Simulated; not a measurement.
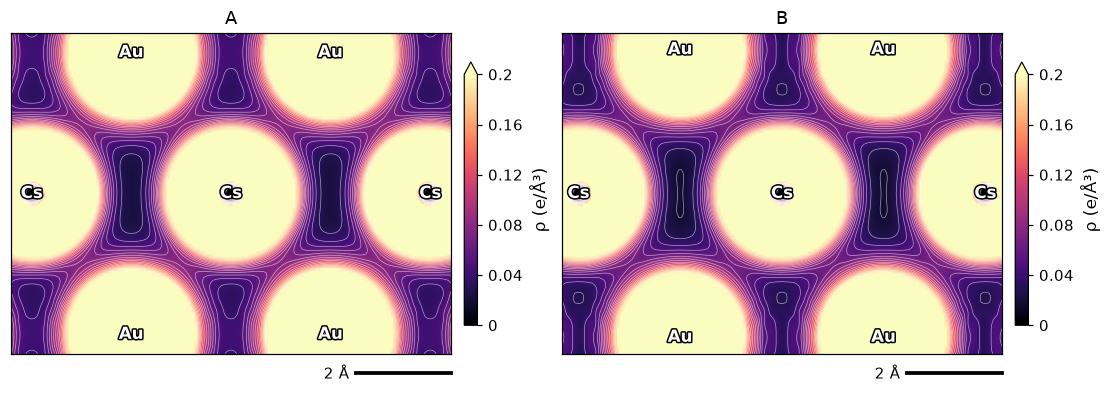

CsAu. The valence electron density of two cells that differ in size, on the (110) plane of each (indices in the axes of the calculation cell), at one length scale and on one colour scale; one has 36.7 and the other 39.1 Å³ an atom.

Level of theory: DFT r2SCAN, scalar-relativistic, plane waves, PAW.

Core electrons are frozen (PAW), and the valence fields are smoothed inside the atomic spheres.

The larger cell:

```yaml
crystal:
  lattice:
    - [4.27489, 0.00000, 0.00000]
    - [0.00000, 4.27489, 0.00000]
    - [0.00000, 0.00000, 4.27489]
  atoms:
    - { symbol: Cs, position: [0.50000, 0.50000, 0.50000] }
    - { symbol: Au, position: [0.00000, 0.00000, 0.00000] }
```

The smaller cell: a = 4.188 Å, b = 4.188 Å, c = 4.188 Å, α = 90.00°, β = 90.00°, γ = 90.00°.

Which is the denser cell? Describe the effect of the change.

Answer. Panel A is the smaller cell, by 6 % in volume. From the larger cell to the smaller, Cs–Au goes from 3.70 to 3.63 Å, and the density at its midpoint from 0.07 to 0.08 e/Å³; the pressure goes from 0.0 to 1.0 GPa; the Kohn–Sham gap goes from 1.3 eV to 1.2 eV.

Cost: of two timed runs behind this (r2SCAN single point; inputs of 2 atoms), the shorter needed 11 s of wall time and the longer 51 s, on one thread of Intel Xeon at 2.5 GHz (Skylake/Cascade Lake). The hosts were shared, and the program was a development build.
